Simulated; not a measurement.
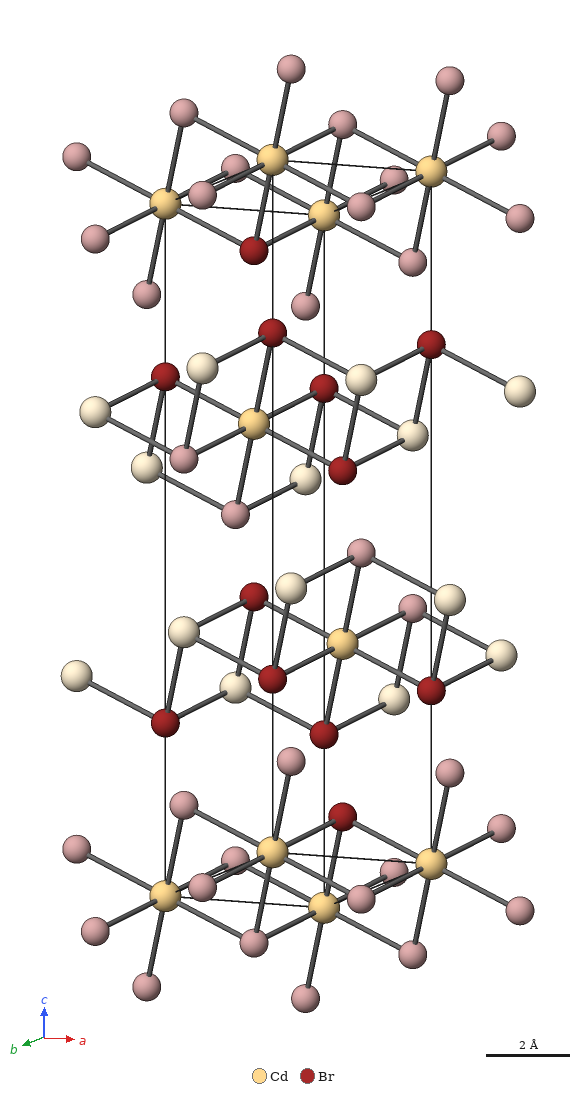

A ball-and-stick rendering, viewed from a general direction. The wireframe shows the conventional unit cell. Periodic images bonded to atoms of the box are shown as well, in fainter colours.

CdBr₂, space group R-3m (No. 166), a = 3.95 Å, b = 3.95 Å, c = 18.11 Å, α = 90.00°, β = 90.00°, γ = 120.00°.

Level of theory and settings: unnamed code, DFT PBEsol, scalar-relativistic, plane waves, PAW, plane waves up to 420 eV, k-points about 0.31 Å⁻¹ apart, Gaussian smearing of 0.05 eV, no spin polarisation.

### Is the electronic structure metallic or gapped?

A semiconductor at this level, with a gap of 2.74 eV on the k-mesh (the true edges may lie between mesh points, so the gap can be somewhat smaller).

### What pressure does the calculation give for this cell?

The computed pressure is 2.1 GPa (compressed: it would expand).

The structure was taken from a structure as deposited in the Crystallography Open Database. The cell was then strained or its atoms displaced on purpose. It was run through an electronic-structure code as a DFT input.

Time and hardware: the PBEsol single point behind this (3 atoms in its input) needed 4.4 s (wall time) on one thread of Arm Neoverse V1, with a peak memory of 0.34 GiB. The host was shared, so the time is rough. The program was a development build.
